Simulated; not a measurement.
The structure in question:

Space group P-6m2 (No. 187). a = 2.996 Å, b = 2.996 Å, c = 2.940 Å, α = 90.00°, β = 90.00°, γ = 120.00°
```json
{"atom": "Ta", "site": "1a", "symmetry": "-6m2", "x": "0.0000", "y": "0.0000", "z": "0.0000"}
{"atom": "N", "site": "1f", "symmetry": "-6m2", "x": "0.6667", "y": "0.3333", "z": "0.5000"}
```

Summarise the structure in words.

Answer. The structure is one of TaN. Space group: P-6m2 (No. 187). Lattice: primitive hexagonal. In terms of structure types, this is tungsten carbide (WC) type. Cell content 1 Ta, 1 N; Z = 1. Around each Ta lie eight Ta and six N (2.94 to 3.00 Å to Ta, 2.27 Å to N). The coordination shell of N holds six Ta in a trigonal prismatic arrangement at 2.27 Å. The bonds build a three-dimensional framework.

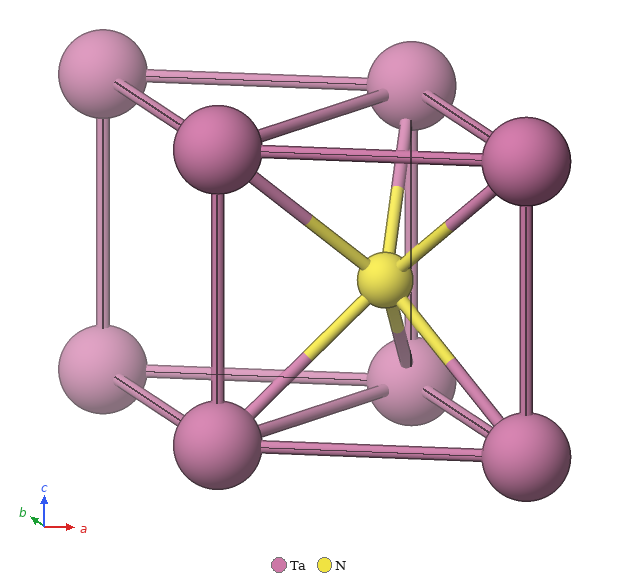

The image is a ball-and-stick drawing of a crystal, viewed slightly off an axis. The parallelepiped is the conventional unit cell.

The starting point was a structure as deposited in the Crystallography Open Database. The cell was then strained or its atoms displaced on purpose. It was run through an electronic-structure code as a DFT input.

At this level of theory the cell isn't at rest (stretched, at -14 GPa), so its distances can differ from those at equilibrium, the more so the softer the solid.

Timing: a run of the calculation behind this (2 atoms in its input) took 4 s of wall time on one thread of Arm Neoverse V2, with a peak memory of 0.37 GiB. Command: `dft run input.yaml --threads 1 --pin off --max-ram 3072MiB --backend cpu --events-out ev --progress --plain --runs-dir out`. The host was shared with other jobs. The program was a development build.
